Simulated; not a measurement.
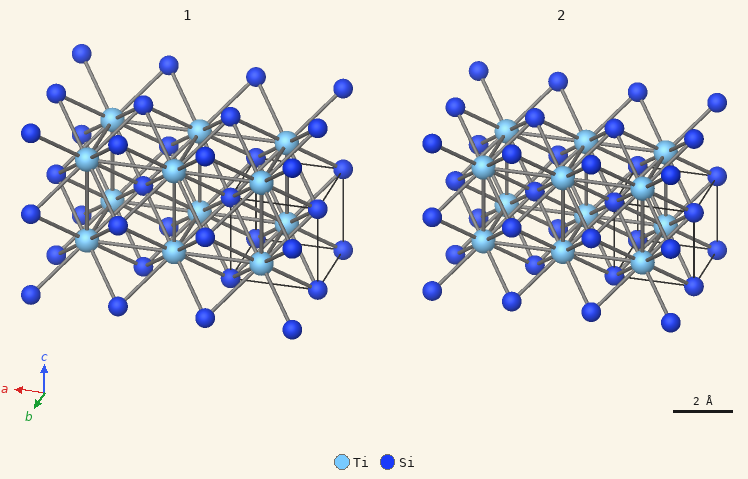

Two geometries of solid TiSi (a generated structure, set up in Pm-3m) (coarse preliminary run), drawn at one scale. One is the start of a relaxation, the other its converged end. The picture is a ball-and-stick view of the cell of the calculation, repeated 3 × 2 × 2 with one cell outlined, seen from a free direction.

Level of theory: DFT PBE, scalar-relativistic, plane waves, PAW. Settings: plane-wave cutoff 420 eV; k-point mesh 8 × 8 × 8; occupations gaussian; smearing width 0.1 eV; no spin polarisation; cell and atoms relaxed; force threshold 0.05 eV/Å; at most 60 steps.

Q: Which one is relaxed?

A: Structure 1 is the relaxed one. Case: Ru → Si on all its sites, cell and atoms relaxed. The energy falls by 1.107 eV per cell of the calculation in 5 accepted moves (7 points after the start). All forces vanish by symmetry, so only the cell relaxes. Pressure: 61.29 GPa at the start and 0.05 GPa at the end. The SCF was repeated twice at an unchanged geometry on a basis and grid sized afresh for the cell, which shifted the energy by 9.4 meV per cell of the calculation at most. No atom moves by more than 0.005 Å relative to the cell. The drawn cell changes as follows: a = b = c 2.836 → 3.109 Å (+9.6 %); the volume changes by +31.7 %. Some distances before and after: Ti–Ti 2.836 → 3.109 Å, Si–Ti 2.456 → 2.692 Å. The space group stays Pm-3m (No. 221). The run took about 8 core-seconds on a shared host.
